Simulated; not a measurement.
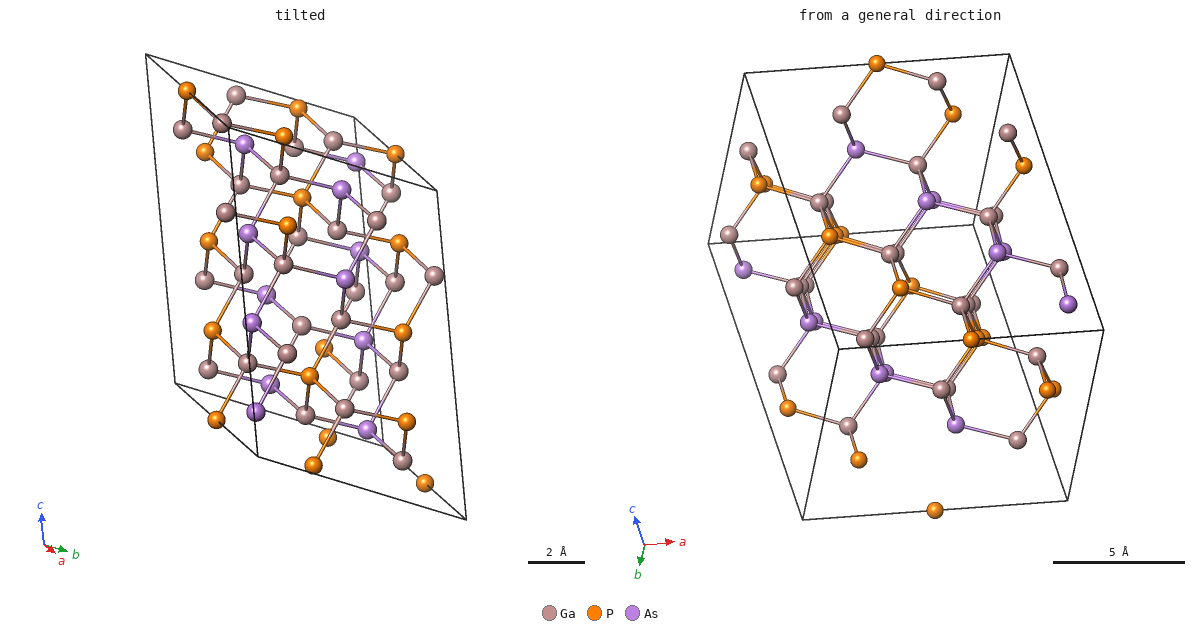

A ball-and-stick rendering, viewed slightly off an axis and from a general direction. The supercell is outlined; an atom on or near a face, edge or corner is repeated at each equivalent position. The host is Ga2AsP, in a cell of 48 sites, and the cell is neutral.

> Spot the defect.

A phosphorus vacancy. Around the empty site lie four Ga at about 2.4 Å.

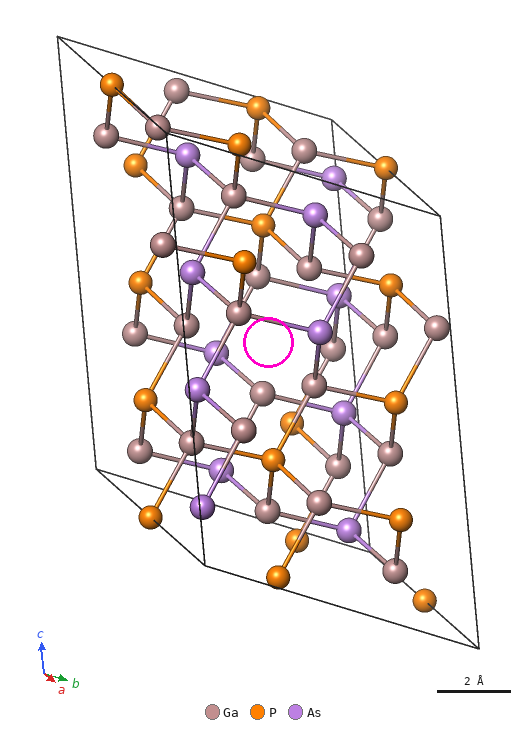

The same cell with a ring at the defect's site.

It goes back to a structure listed in the Materials Project, repeated into a supercell with a point defect put in. Earlier steps of the study, as a rule a relaxation of our own, may have changed the cell and positions, so they can lie some per cent off the listed ones. It was set up as input for a calculation with the program.

The PBE relaxation behind this (47 atoms in its input) was stopped at its time limit after 13 min of wall time on 4 threads of Intel Xeon Platinum 8375C (Ice Lake), with a peak memory of 6.7 GiB. The machine was shared, so the time is rough. The program was a development build.
